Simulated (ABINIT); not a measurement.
**Optical-spectrum calculation, with input and output: HfB (part 2 of 2)**

The same run, continued: HfB (2 atoms in the cell); Kohn-Sham DFT of a periodic cell, PBEsol, PseudoDojo NC SR PBEsol v0.4.1 standard, no spin polarisation (ABINIT 10.8.3); cutoff 1034.03 eV, 6×6×6 k-mesh, fermi-dirac of 0.05 eV. The structure derives from an entry of the Crystallography Open Database.

Geometry of the input (Å; fractional positions):
```
0.0000  2.3975  2.3975
2.3975  0.0000  2.3975
2.3975  2.3975  0.0000
Hf 0.5000  0.5000  0.5000
B  0.0000  0.0000  0.0000
```

Log, continued
```
--- !ResultsGS
iteration_state: {dtset: 1, }
comment   : Summary of ground state results
lattice_vectors:
- [  0.0000000,   4.5305253,   4.5305253, ]
- [  4.5305253,   0.0000000,   4.5305253, ]
- [  4.5305253,   4.5305253,   0.0000000, ]
lattice_lengths: [   6.40713,    6.40713,    6.40713, ]
lattice_angles: [ 60.000,  60.000,  60.000, ] # degrees, (23, 13, 12)
lattice_volume:   1.8598404E+02
convergence: {deltae:  1.847E-13, res2:  8.324E-13, residm:  9.056E-05, diffor: null, }
etotal    :  -5.93491574E+01
entropy   :   0.00000000E+00
fermie    :   3.47636259E-01
cartesian_stress_tensor: # hartree/bohr^3
- [  3.94982322E-06,   0.00000000E+00,   0.00000000E+00, ]
- [  0.00000000E+00,   3.94982322E-06,   0.00000000E+00, ]
- [  0.00000000E+00,   0.00000000E+00,   3.94982322E-06, ]
pressure_GPa:  -1.1621E-01
xred      :
- [  5.0000E-01,   5.0000E-01,   5.0000E-01, Hf]
- [  0.0000E+00,   0.0000E+00,   0.0000E+00,  B]
cartesian_forces: # hartree/bohr
- [ -0.00000000E+00,  -0.00000000E+00,  -0.00000000E+00, ]
- [ -0.00000000E+00,  -0.00000000E+00,  -0.00000000E+00, ]
force_length_stats: {min:   0.00000000E+00, max:   0.00000000E+00, mean:   0.00000000E+00, }
...

 Integrated electronic density in atomic spheres:
 ------------------------------------------------
 Atom  Sphere_radius  Integrated_density
    1        2.00000          8.44059045
    2        2.00000          2.43463064
================================================================================

 ----iterations are completed or convergence reached----

 Mean square residual over all n,k,spin=   60.180E-08; max=  90.560E-06
 reduced coordinates (array xred) for    2 atoms
       0.500000000000      0.500000000000      0.500000000000
       0.000000000000      0.000000000000      0.000000000000
 rms dE/dt=  0.0000E+00; max dE/dt=  0.0000E+00; dE/dt below (all hartree)
    1       0.000000000000      0.000000000000      0.000000000000
    2       0.000000000000      0.000000000000      0.000000000000

 cartesian coordinates (angstrom) at end:
    1      2.39745075006573     2.39745075006573     2.39745075006573
    2      0.00000000000000     0.00000000000000     0.00000000000000

 cartesian forces (hartree/bohr) at end:
    1     -0.00000000000000    -0.00000000000000    -0.00000000000000
    2     -0.00000000000000    -0.00000000000000    -0.00000000000000
 frms,max,avg= 0.0000000E+00 0.0000000E+00   0.000E+00  0.000E+00  0.000E+00 h/b

 cartesian forces (eV/Angstrom) at end:
    1     -0.00000000000000    -0.00000000000000    -0.00000000000000
    2     -0.00000000000000    -0.00000000000000    -0.00000000000000
 frms,max,avg= 0.0000000E+00 0.0000000E+00   0.000E+00  0.000E+00  0.000E+00 e/A
 length scales=  6.407130349235  6.407130349235  6.407130349235 bohr
              =  3.390507365800  3.390507365800  3.390507365800 angstroms
 Fermi (or HOMO) energy (hartree) =   0.34764   Average Vxc (hartree)=  -0.45113
 Eigenvalues (hartree) for nkpt=  28  k points:
 kpt#   1, nband= 12, wtk=  0.02778, kpt= -0.0833 -0.1667  0.0000 (reduced coord)
  -1.87284   -0.71964   -0.71689   -0.71660    0.02769    0.35643    0.37570    0.39155
   0.42214    0.47562    0.51626    0.55299
      occupation numbers for kpt#   1
   2.00000    2.00000    2.00000    2.00000    2.00000    0.01659    0.00000    0.00000
   0.00000    0.00000    0.00000    0.00000
 prteigrs : prtvol=0 or 1, do not print more k-points.

--- !EnergyTerms
iteration_state     : {dtset: 1, }
comment             : Components of total free energy in Hartree
kinetic             :  1.64337389112534E+01
hartree             :  7.13874943035670E+00
xc                  : -1.53802061834480E+01
Ewald energy        : -4.30383129056651E+01
psp_core            :  2.03181567238724E+00
local_psp           : -2.92609868578232E+01
non_local_psp       :  2.72651091289135E+00
internal            : -5.93486910200476E+01
'-kT*entropy'       : -4.66352469200261E-04
total_energy        : -5.93491573725168E+01
total_energy_eV     : -1.61497284463707E+03
band_energy         : -6.39615188912581E+00
...

 Cartesian components of stress tensor (hartree/bohr^3)
  sigma(1 1)=  3.94982322E-06  sigma(3 2)=  0.00000000E+00
  sigma(2 2)=  3.94982322E-06  sigma(3 1)=  0.00000000E+00
  sigma(3 3)=  3.94982322E-06  sigma(2 1)=  0.00000000E+00

-Cartesian components of stress tensor (GPa)         [Pressure= -1.1621E-01 GPa]
- sigma(1 1)=  1.16207811E-01  sigma(3 2)=  0.00000000E+00
- sigma(2 2)=  1.16207811E-01  sigma(3 1)=  0.00000000E+00
- sigma(3 3)=  1.16207811E-01  sigma(2 1)=  0.00000000E+00

================================================================================
== DATASET  2 ==================================================================

--- !DatasetInfo
iteration_state: {dtset: 2, }
dimensions: {natom: 2, nkpt: 28, mband: 24, nsppol: 1, nspinor: 1, nspden: 1, mpw: 2098, }
cutoff_energies: {ecut:  38.0, pawecutdg:  -1.0, }
electrons: {nelect:   1.50000000E+01, charge:   0.00000000E+00, occopt:   3.00000000E+00, tsmear:   1.83747000E-03, }
meta: {optdriver: 0, ionmov: 0, optcell: 0, iscf: -3, paral_kgb: 0, }
...

 mkfilename : getden/=0, take file _DEN from output of DATASET   1.

 Real(R)+Recip(G) space primitive vectors, cartesian coordinates (Bohr,Bohr^-1):
 R(1)=  0.0000000  4.5305253  4.5305253  G(1)= -0.1103625  0.1103625  0.1103625
 R(2)=  4.5305253  0.0000000  4.5305253  G(2)=  0.1103625 -0.1103625  0.1103625
 R(3)=  4.5305253  4.5305253  0.0000000  G(3)=  0.1103625  0.1103625 -0.1103625
 Unit cell volume ucvol=  1.8598404E+02 bohr^3
 Angles (23,13,12)=  6.00000000E+01  6.00000000E+01  6.00000000E+01 degrees

 getcut: wavevector=  0.0000  0.0000  0.0000  ngfft=  36  36  36
         ecut(hartree)=     38.000   => boxcut(ratio)=   2.02480
--------------------------------------------------------------------------------

================================================================================

--- !BeginCycle
iteration_state: {dtset: 2, }
solver: {iscf: -3, nstep: 120, nline: 4, wfoptalg: 0, }
tolerances: {tolwfr: 1.00E-12, }
...

     iter   Etot(hartree)      deltaE(h)  residm     vres2
 Non-SCF case, kpt    1 ( -0.08333 -0.16667  0.00000), residuals and eigenvalues=
  7.61E-13  9.53E-14  3.08E-13  9.17E-14  2.68E-13  1.86E-13  2.38E-13  2.91E-13
  4.95E-13  3.93E-13  1.63E-13  9.82E-13  4.16E-13  7.77E-13  3.14E-13  9.85E-13
  4.05E-13  5.82E-13  8.07E-13  4.50E-13  7.16E-13  7.24E-13  5.43E-10  1.40E-04
 -1.8728E+00 -7.1964E-01 -7.1689E-01 -7.1660E-01  2.7689E-02  3.5643E-01
  3.7570E-01  3.9155E-01  4.2214E-01  4.7562E-01  5.1626E-01  5.5299E-01
  6.1392E-01  7.9131E-01  8.0975E-01  1.0363E+00  1.0639E+00  1.1227E+00
  1.1909E+00  1.3308E+00  1.3503E+00  1.3815E+00  1.4280E+00  1.5283E+00
 prteigrs : prtvol=0 or 1, do not print more k-points.

--- !ResultsGS
iteration_state: {dtset: 2, }
comment   : Summary of ground state results
lattice_vectors:
- [  0.0000000,   4.5305253,   4.5305253, ]
- [  4.5305253,   0.0000000,   4.5305253, ]
- [  4.5305253,   4.5305253,   0.0000000, ]
lattice_lengths: [   6.40713,    6.40713,    6.40713, ]
lattice_angles: [ 60.000,  60.000,  60.000, ] # degrees, (23, 13, 12)
lattice_volume:   1.8598404E+02
convergence: {deltae:  0.000E+00, res2:  0.000E+00, residm:  9.984E-13, diffor:  0.000E+00, }
etotal    :  -5.93491574E+01
entropy   :   0.00000000E+00
fermie    :   3.47636260E-01
cartesian_stress_tensor: null
pressure_GPa: null
xred      :
- [  5.0000E-01,   5.0000E-01,   5.0000E-01, Hf]
- [  0.0000E+00,   0.0000E+00,   0.0000E+00,  B]
cartesian_forces: null
force_length_stats: {min: null, max: null, mean: null, }
...

 Integrated electronic density in atomic spheres:
 ------------------------------------------------
 Atom  Sphere_radius  Integrated_density
    1        2.00000          8.44059049
    2        2.00000          2.43463060
================================================================================

 ----iterations are completed or convergence reached----

 Mean square residual over all n,k,spin=   45.460E-14; max=  99.842E-14
 reduced coordinates (array xred) for    2 atoms
       0.500000000000      0.500000000000      0.500000000000
       0.000000000000      0.000000000000      0.000000000000

 cartesian coordinates (angstrom) at end:
    1      2.39745075006573     2.39745075006573     2.39745075006573
    2      0.00000000000000     0.00000000000000     0.00000000000000
 length scales=  6.407130349235  6.407130349235  6.407130349235 bohr
              =  3.390507365800  3.390507365800  3.390507365800 angstroms
 Eigenvalues (hartree) for nkpt=  28  k points:
 kpt#   1, nband= 24, wtk=  0.02778, kpt= -0.0833 -0.1667  0.0000 (reduced coord)
  -1.87284   -0.71964   -0.71689   -0.71660    0.02769    0.35643    0.37570    0.39155
   0.42214    0.47562    0.51626    0.55299    0.61392    0.79131    0.80975    1.03633
   1.06389    1.12266    1.19095    1.33084    1.35032    1.38148    1.42802    1.52828
      occupation numbers for kpt#   1
   2.00000    2.00000    2.00000    2.00000    2.00000    0.01659    0.00000    0.00000
   0.00000    0.00000    0.00000    0.00000    0.00000    0.00000    0.00000    0.00000
   0.00000    0.00000    0.00000    0.00000    0.00000    0.00000    0.00000    0.00000
 prteigrs : prtvol=0 or 1, do not print more k-points.

--- !EnergyTerms
iteration_state     : {dtset: 2, }
comment             : Components of total free energy in Hartree
kinetic             :  1.64337388914448E+01
hartree             :  7.13874943035670E+00
xc                  : -1.53802061834480E+01
Ewald energy        : -4.30383129056651E+01
psp_core            :  2.03181567238724E+00
local_psp           : -2.92609868578232E+01
non_local_psp       :  2.72651112806424E+00
internal            : -5.93486908246834E+01
'-kT*entropy'       : -4.66352463333374E-04
total_energy        : -5.93491571771467E+01
...

--- !EnergyTermsDC
iteration_state     : {dtset: 2, }
comment             : '"Double-counting" decomposition of free energy'
band_energy         : -6.39615195187304E+00
Ewald energy        : -4.30383129056651E+01
psp_core            :  2.03181567238724E+00
xc_dc               : -1.19460418349013E+01
internal            : -5.93486910200522E+01
'-kT*entropy'       : -4.66352463333374E-04
total_energy_dc     : -5.93491573725155E+01
...

================================================================================
== DATASET  3 ==================================================================

--- !DatasetInfo
iteration_state: {dtset: 3, }
dimensions: {natom: 2, nkpt: 28, mband: 20, nsppol: 1, nspinor: 1, nspden: 1, mpw: 2098, }
cutoff_energies: {ecut:  38.0, pawecutdg:  -1.0, }
electrons: {nelect:   1.50000000E+01, charge:   0.00000000E+00, occopt:   3.00000000E+00, tsmear:   1.83747000E-03, }
meta: {optdriver: 8, wfk_task: 7, }
...

 mkfilename : getwfk/=0, take file _WFK from output of DATASET   2.

--------------------------------------------------------------------------------

 Computation of velocity matrix elements (DDK)

 Parameters extracted from the Abinit header:
    ecut:     38.0
    nkpt:    864
    mband:   24
    nsppol:  1
    nspinor: 1
    useylm:  0
    inclvkb: 2
    bmin: 1, bmax: 24
    Computing diagonal and off-diagonal matrix elements
    Between band index bmin: 1, bmax: 24

== END DATASET(S) ==============================================================
================================================================================

 -outvars: echo values of variables after computation  --------
            acell      6.4071303492E+00  6.4071303492E+00  6.4071303492E+00 Bohr
           etotal1    -5.9349157373E+01
           etotal2    -5.9349157373E+01
           etotal3     0.0000000000E+00
            fcart1    -0.0000000000E+00 -0.0000000000E+00 -0.0000000000E+00
                      -0.0000000000E+00 -0.0000000000E+00 -0.0000000000E+00
            fcart3     0.0000000000E+00  0.0000000000E+00  0.0000000000E+00
                       0.0000000000E+00  0.0000000000E+00  0.0000000000E+00
            rprim      0.0000000000E+00  7.0710678120E-01  7.0710678120E-01
                       7.0710678120E-01  0.0000000000E+00  7.0710678120E-01
                       7.0710678120E-01  7.0710678120E-01  0.0000000000E+00
           strten1     3.9498232163E-06  3.9498232164E-06  3.9498232164E-06
                       0.0000000000E+00  0.0000000000E+00  0.0000000000E+00
           strten3     0.0000000000E+00  0.0000000000E+00  0.0000000000E+00
                       0.0000000000E+00  0.0000000000E+00  0.0000000000E+00
           xangst      2.3974507501E+00  2.3974507501E+00  2.3974507501E+00
                       0.0000000000E+00  0.0000000000E+00  0.0000000000E+00
             xred      5.0000000000E-01  5.0000000000E-01  5.0000000000E-01
                       0.0000000000E+00  0.0000000000E+00  0.0000000000E+00
 Calculation completed.
```

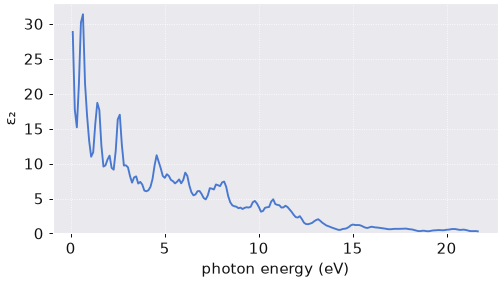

Imaginary part of the dielectric function (first component that the program prints). The highest peak, 31.4, lies at 0.65 eV.

Time and hardware: the ABINIT run behind this (2 atoms in its input) took 2.3 min of wall time on one thread of Intel Xeon Platinum 8259CL (Skylake/Cascade Lake). The host was shared with other jobs.
